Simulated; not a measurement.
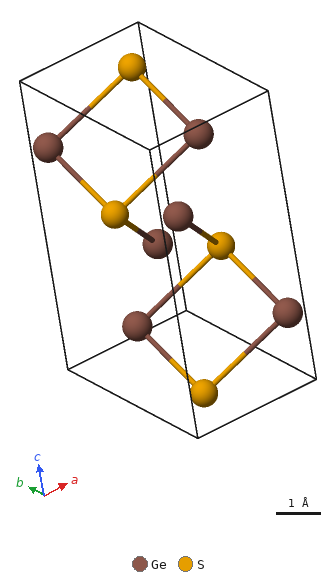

Phonons of a crystal of GeS, space group Cmcm (No. 63), at the zone centre of a doubled cell. A ball-and-stick model of the cell of the calculation, seen slightly off an axis.

Computed with DFT PBE+D3(BJ), scalar-relativistic, plane waves, PAW.

Input
```yaml
crystal:
  lattice:
    - [3.8317909231, 0.0, 0.0]
    - [1.9158954615, 5.3076323383, -3.8199294904]
    - [1.9158954615, 5.3076323383, 3.8199294904]
  atoms:
    - { symbol: Ge, position: [0.869117008, 0.505882992, 0.755882992] }
    - { symbol: Ge, position: [0.869117008, 0.005882992, 0.255882992] }
    - { symbol: Ge, position: [0.130882992, 0.994117008, 0.744117008] }
    - { symbol: Ge, position: [0.130882992, 0.494117008, 0.244117008] }
    - { symbol: S, position: [0.6444952621, 0.7305047379, 0.9805047379] }
    - { symbol: S, position: [0.6444952621, 0.2305047379, 0.4805047379] }
    - { symbol: S, position: [0.3555047379, 0.7694952621, 0.5194952621] }
    - { symbol: S, position: [0.3555047379, 0.2694952621, 0.0194952621] }
basis:
  ecutwfc: 420
kpoints:
  mp_grid: { grid: [10, 10, 10] }
hamiltonian:
  xc: pbe
  dispersion: d3bj
scf:
  occupations: { method: gaussian, width: 0.03 }
output:
  eigenvalues: true
phonons:
  method: fd
  supercell: [1, 1, 1]
  amplitude: 0.02
  eigenvectors: true
  dielectric: false
```

Run as
```bash
dft run input.yaml --threads 2 --pin off --max-ram 5120MiB --backend cpu --events-out ev --progress --plain --runs-dir out
```

Frequencies are those without the non-analytic (LO–TO) term.

**List the modes.**

The calculation's cell holds 8 atoms, so there are 21 modes besides the translations, in 15 levels. Three levels are unstable (imaginary frequency).

```tsv
level	degeneracy	frequency (cm⁻¹)	origin
1	1	131i	zone centre
2	1	114i	zone centre
3	1	38i	zone centre
4	1	30	zone centre
5	2	77	zone boundary
6	2	87	zone boundary
7	1	103	zone centre
8	2	156	zone boundary
9	1	184	zone centre
10	1	185	zone centre
11	2	210	zone boundary
12	2	225	zone boundary
13	1	265	zone centre
14	1	285	zone centre
15	2	293	zone boundary
```

The displacement patterns (one member of each degenerate set), 6 of the levels:

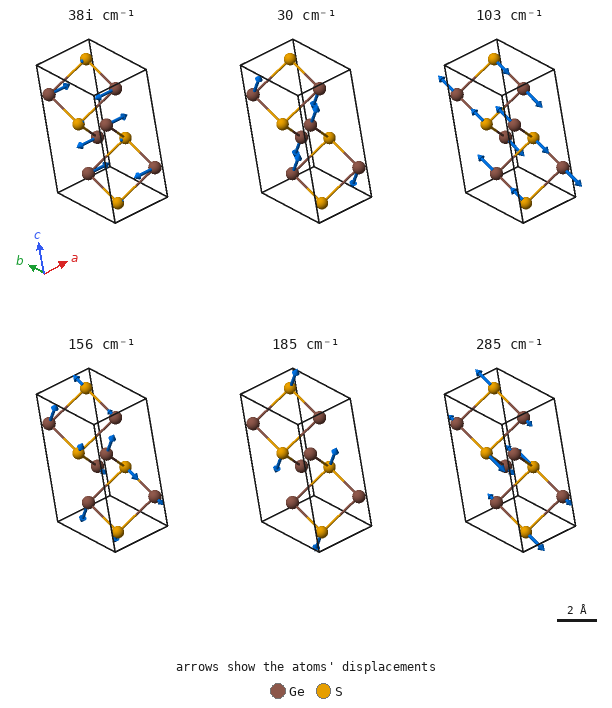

The PBE+D3(BJ) phonon run behind this took 11 min of wall time on 2 threads of Arm Neoverse V1, with a peak memory of 1.8 GiB. The host was shared, and the program was a development build.
